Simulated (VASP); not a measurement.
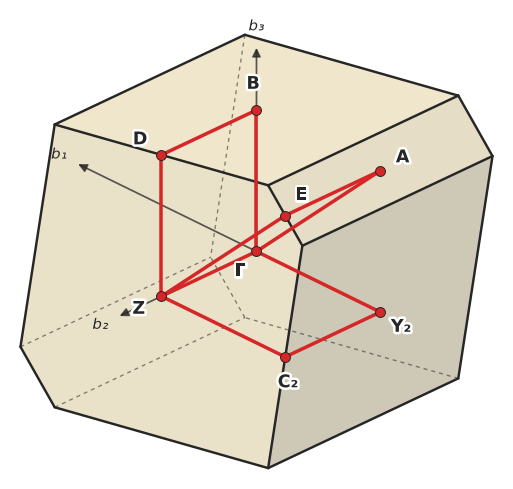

Crystal: TiO2, a cell listed in the Materials Project, as set up for an electronic-structure calculation. The figure shows the first Brillouin zone with its special points and a band path. The drawing is computed from the coordinates (standard cell, symmetry found to 0.002 Å).

Labels and path follow the convention of Hinuma et al. (2017), as computed by seekpath; the arrows show the directions of the reciprocal primitive vectors b₁, b₂, b₃.

What lattice type do the shape and the labels point to?

Answer. A primitive monoclinic lattice (mP; extended symbol mP1). The zone is a hexagonal prism in its combinatorial type: 8 faces (6 with 4 edges, 2 with 6 edges), 18 edges, 12 vertices.

Write the standard path through the labelled points.

Answer. Γ–Z–D–B–Γ–A–E–Z–C₂–Y₂–Γ

Cost: the PBE single point behind this (12 atoms in its input) took 9.4 min (wall time) on one MPI rank of Intel Xeon Platinum 8259CL (Skylake/Cascade Lake). Command: `mpirun -np 1 vasp_std > vasp.out`. The host was shared with other jobs, which can slow a run.
